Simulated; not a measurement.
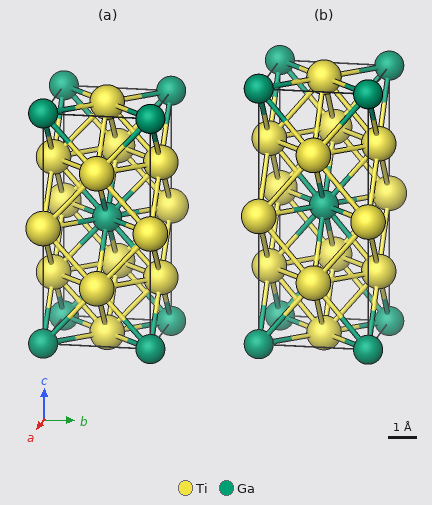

Left: a symmetric starting cell of Ti$_{3}$Ga. Right: the same structure after one change, at the same scale. A ball-and-stick model of the conventional cell (2 times the calculation's cell), seen slightly off an axis. Lengths and directions refer to the drawn axes.

Computed with an electronic-structure code, DFT PBEsol, scalar-relativistic, plane waves, PAW. Settings: plane-wave cutoff 420 eV; k-point mesh 16 × 16 × 16; occupations gaussian; smearing width 0.1 eV; no spin polarisation.

> What was changed?

The cell is strained by +11.0 % along c and +2.0 % across it (volume +15.4 %), the atoms keeping their fractional coordinates. No relaxation follows. The starting cell wasn't computed here and needn't be at equilibrium, so the pressure needn't be due to the change alone.

> How do the computed properties respond?

The pressure is −15.1 GPa (not all of it need come from the change, since the unchanged cell can be under pressure at this level too). The principal stresses (compression positive) are −20.6 GPa along c and −12.4 GPa across it. All forces vanish by symmetry. Near-neighbour distances before and after: Ga–Ti 2.890 → 3.092 Å, Ti–Ti 2.890 → 3.092 Å, Ga–Ti 2.761 → 2.815 Å, Ti–Ti 2.761 → 2.815 Å. The space group stays I4/mmm (No. 139).

Time and hardware: the PBEsol single point behind this (4 atoms in its input) took 42 s on one thread (processor not recorded). The program was a development build.
